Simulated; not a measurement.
**A series of single points on NiTe**

System: NiTe (P6₃/mmc, 4 atoms in the cell).
Method: Kohn-Sham DFT of a periodic cell, PBE, built-in PAW, spin-polarised.

The 5 runs differ only in the geometry, by an even scaling of the cell at fixed fractional positions. The structure derives from an entry of the Crystallography Open Database.

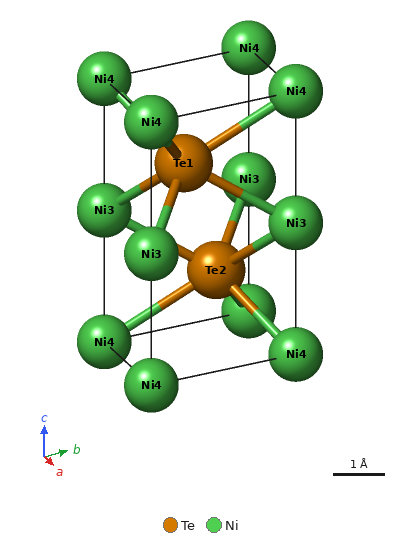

Figure 1. The structure of run 3 (ball-and-stick view of the cell of the calculation, seen slightly off an axis; atoms are numbered from 1 in the order of the input).

### Input of run 3
```yaml
crystal:
  lattice:
    - [3.957, 0.0, 0.0]
    - [-1.9785, 3.4268625228, 0.0]
    - [0.0, 0.0, 5.354]
  atoms:
    - { symbol: Te, position: [0.6666666667, 0.3333333333, 0.75] }
    - { symbol: Te, position: [0.3333333333, 0.6666666667, 0.25] }
    - { symbol: Ni, position: [0.0, 0.0, 0.5], spin: 1.0 }
    - { symbol: Ni, position: [0.0, 0.0, 0.0], spin: 1.0 }
hamiltonian:
  xc: pbe
  pseudopotentials: { kind: paw }
magnetization:
  spin_polarized: true
kpoints:
  mp_grid: { grid: [8, 8, 5] }
scf:
  occupations: { method: fermi_dirac, width: 0.05 }
output:
  forces: true
  stress: true
  eigenvalues: true
```

Command:
```bash
dft run input.yaml --threads 2 --pin off --max-ram 5120MiB --backend cpu --events-out ev --progress --plain --runs-dir out
```

Run 2 differs from it as follows:
```diff
-    - [3.957, 0.0, 0.0]
-    - [-1.9785, 3.4268625228, 0.0]
-    - [0.0, 0.0, 5.354]
+    - [3.9035204713, 0.0, 0.0]
+    - [-1.9517602356, 3.3805478923, 0.0]
+    - [0.0, 0.0, 5.2816397784]
```

### Results, with one run withheld

| run | volume per atom (Å³) | free energy per atom, from the lowest run given (meV) | pressure (GPa) |
| --- | --- | --- | --- |
| 1 | 17.061 | 49.90 | 11.08 |
| 2 | 17.424 | ? | ? |
| 3 | 18.150 | 4.04 | 2.88 |
| 4 | 18.513 | 0.00 | 0.72 |
| 5 | 19.239 | 5.29 | −2.91 |

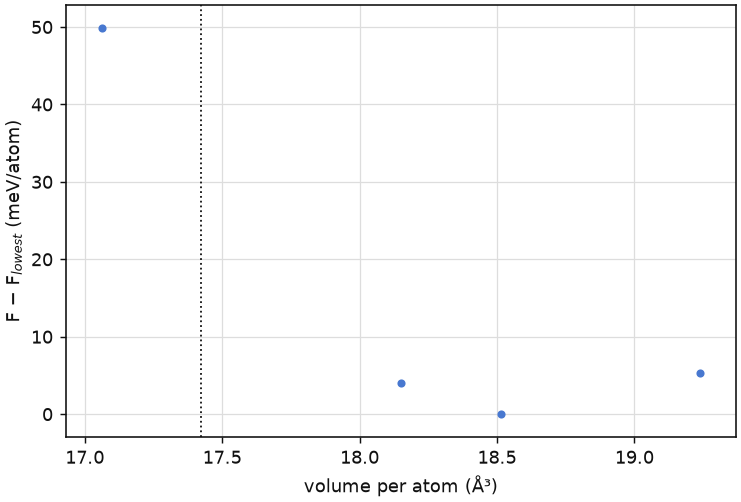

Figure 2. Free energy per atom of the runs given; the dotted line marks run 2.

Estimate the energy of run 2 from the others.

A quadratic polynomial in V^(−2/3) (the Birch–Murnaghan form), fitted to the 4 runs given, misses them by at most 0.06 meV per atom. With x = V^(−2/3) − 0.14446 Å⁻², it reads F = 3.0164 + 3008.6 x + 6.6561e+05 x² (meV per atom). At run 2 it gives 28.51 meV per atom, and the run itself gives 28.31. The slope of the fit gives a pressure −dF/dV of 8.00 GPa there, and the run prints 8.03 GPa. The fit has its minimum at 18.649 Å³ per atom, where V d²F/dV² gives 103 GPa. Cell shape and fractional positions are held, so this is the stiffness under even scaling; the relaxed bulk modulus wasn't computed.

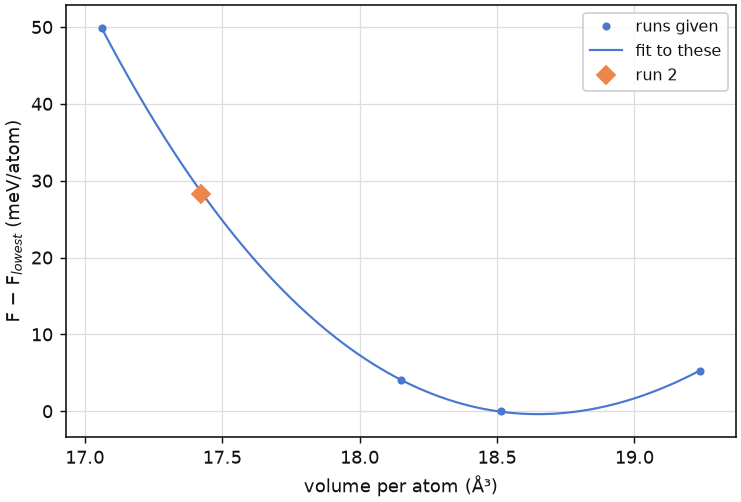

Figure 3. The fit and the withheld run.

### Output, shortened to warnings, some set-up lines, iterations and results (run 2)
```
WARN: the starting moments were not kept: the SCF closed with an absolute magnetisation of 2.8e-6 μB, where they sum to 2 μB in size (2 sites). That is at most 0.1 of that sum. Measured as dr2_m measures the in/out step, that magnetisation stands 6.1e-12 eV from none, at or under the dr2_threshold of 1.0e-7 eV: it is no larger than a step whose dr2_m would equal this threshold. The system may …
Basis set: ecut = 420 eV, 1385 PW (Γ), exchange–correlation on 54×54×72 points (8 copies of the dense FFT grid, shifted against one another)
Symmetry: 24 space group operations
k-points: 30 of 320
Initial density: superposition of atomic densities (chi_scale 0.1, normalization cell)
[...]
SCF iter   1: F=—  HF=-25635.383797 eV  |F-HF|=—  |Δ(HF+E_count)|=         —  Δρ=9.04e-2 (↑4.27e-2 ↓9.04e-2)  dr2=2.70e0  dr2_m=2.65e0  M=0.330 μB ∫|m|=0.366 μB  β_m=0.30  …
SCF iter   2: F=—  HF=-25637.573560 eV  |F-HF|=—  |Δ(HF+E_count)|=    2.19e0  Δρ=6.61e-2 (↑3.62e-2 ↓6.61e-2)  dr2=1.73e0  dr2_m=1.55e0  M=0.242 μB ∫|m|=0.275 μB  β_m=0.65  …
SCF iter   3: F=—  HF=-25640.256607 eV  |F-HF|=—  |Δ(HF+E_count)|=    2.68e0  Δρ=2.80e-2 (↑2.41e-2 ↓2.80e-2)  dr2=1.87e0  dr2_m=2.92e-3  M=0.018 μB ∫|m|=0.032 μB  β_m=0.56  …
SCF iter   4: F=—  HF=-25639.828691 eV  |F-HF|=—  |Δ(HF+E_count)|=   4.28e-1  Δρ=1.14e-2 (↑6.97e-3 ↓1.14e-2)  dr2=1.17e-1  dr2_m=1.18e-2  M=-0.004 μB ∫|m|=0.014 μB  β_m=0.71  …
SCF iter   5: F=—  HF=-25639.912573 eV  |F-HF|=—  |Δ(HF+E_count)|=   8.39e-2  Δρ=5.74e-3 (↑5.74e-3 ↓4.74e-3)  dr2=3.99e-2  dr2_m=1.92e-4  M=0.008 μB ∫|m|=0.010 μB  β_m=0.86  …
SCF iter   6: F=—  HF=-25639.930942 eV  |F-HF|=—  |Δ(HF+E_count)|=   1.84e-2  Δρ=4.10e-3 (↑3.13e-3 ↓4.10e-3)  dr2=2.46e-2  dr2_m=1.69e-4  M=-0.003 μB ∫|m|=0.004 μB  β_m=0.93  …
SCF iter   7: F=—  HF=-25639.930963 eV  |F-HF|=—  |Δ(HF+E_count)|=   2.07e-5  Δρ=8.38e-4 (↑8.38e-4 ↓7.02e-4)  dr2=1.34e-3  dr2_m=3.64e-6  M=-0.001 μB ∫|m|=0.001 μB  β_m=0.96  …
SCF iter   8: F=—  HF=-25639.930982 eV  |F-HF|=—  |Δ(HF+E_count)|=   1.91e-5  Δρ=2.66e-4 (↑2.66e-4 ↓2.56e-4)  dr2=1.69e-4  dr2_m=2.28e-8  M=-0.000 μB ∫|m|=0.000 μB  β_m=0.94  …
SCF iter   9: F=—  HF=-25639.930985 eV  |F-HF|=—  |Δ(HF+E_count)|=   3.50e-6  Δρ=9.65e-5 (↑9.65e-5 ↓8.23e-5)  dr2=1.82e-5  dr2_m=4.98e-8  M=0.000 μB ∫|m|=0.000 μB  β_m=0.97  …
SCF iter  10: F=—  HF=-25639.930986 eV  |F-HF|=—  |Δ(HF+E_count)|=   4.77e-7  Δρ=8.35e-6 (↑8.14e-6 ↓8.35e-6)  dr2=2.13e-7  dr2_m=1.27e-9  M=-0.000 μB ∫|m|=0.000 μB  β_m=0.99  …
SCF iter  11: F=—  HF=-25639.930986 eV  |F-HF|=—  |Δ(HF+E_count)|=   1.21e-7  Δρ=4.09e-6 (↑4.09e-6 ↓3.10e-6)  dr2=3.50e-8  dr2_m=2.65e-10  M=-0.000 μB ∫|m|=0.000 μB  β_m=0.99 …
SCF iter  12: F=-25639.930986 eV  HF=-25639.930986 eV  |F-HF|=1.72e-8  |Δ(HF+E_count)|=   7.87e-9  Δρ=3.00e-6 (↑3.00e-6 ↓2.87e-6)  dr2=1.76e-8  dr2_m=3.06e-12  M=-0.000 μB …
SCF 1 converged in 12 iterations: F = -25639.930986 eV  dr2 = 1.76e-8
WARN: the starting moments were not kept: the SCF closed with an absolute magnetisation of 2.8e-6 μB, where they sum to 2 μB in size (2 sites). That is at most 0.1 of that sum. Measured as dr2_m measures the in/out step, that magnetisation stands 6.1e-12 eV from none, at or under the dr2_threshold …
SCF converged after 12 iterations
Magnetization: -0.0000 μB (34.0000 up, 34.0000 down)
Absolute magnetization: 0.0000 μB (∫|ρ↑−ρ↓|, with the PAW one-centre terms)
Spin contamination: 0.0000 ħ² per cell (⟨S²⟩ above its minimum at these occupations)
Per-site moments (μB) at R_I (Å): [(-1.8982595790205438e-7, 1.0774575628703962), (-1.898259582968467e-7, 1.0774575628703962), (-9.545123351332979e-7, 1.0774575628703962), (-9.545123351153696e-7, 1.0774575628703962)]
Free energy (F): -25639.930986 eV
Harris-Foulkes:  -25639.930986 eV  (|F-HF|=1.72e-8)
Internal energy: -25639.906817 eV  (E = F + TS)
E sigma→0 (E₀):  -25639.918901 eV
Entropy (-TS):   -0.024169 eV (-6.042 meV/atom)
Fermi energy:    15.929920 eV
--- Per-component energies (eV) ---
  E_band       = -984.189787
  E_kinetic    = 937.326413
  E_local      = -10096.929822  (includes V_loc(G=0)·N_el)
  E_nonlocal   = 664.805103
  E_hartree    = 4887.970258
  E_xc         = -420.561669
  E_vxc        = -430.422390  (∫ρ·V_xc dr)
[...]
```

The program warns: some starting moments were not kept.
